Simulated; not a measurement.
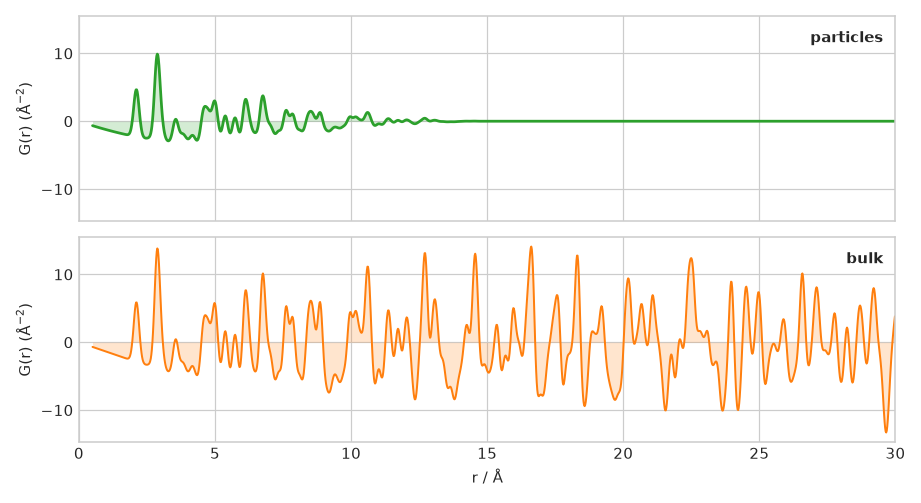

Simulated X-ray pair distribution function, G(r) = R(r)/r − 4πρ₀r, summed over the atomic distances of the structure with each pair weighted by the product of the atomic numbers (X-ray weights at Q = 0); every distance is a Gaussian of σ = 0.10 Å, for spherical particles of LiNbO2 with the bulk structure: the bulk G(r) is multiplied by the envelope of a sphere of diameter D, 1 − 3r/2D + r³/2D³, with no surface relaxation. The number density is 0.11 atoms per Å³. It is based on the geometry relaxed (final pressure about 5 GPa) with DFT, PAW plane waves, pbesol.

Q: How large are the particles?

A: About 15 Å (1.5 nm): the signal is half of the bulk amplitude at r ≈ 5.2 Å and vanishes at r = D, fading from view somewhat earlier.

Q: Roughly how many atoms does one particle hold?

A: About 190 (number density 0.11 Å⁻³ times πD³/6).

Cost: the run behind this (8 atoms in its input) took 45 s of wall time on 2 threads of Arm Neoverse V1. The host was shared, and the program was a development build.
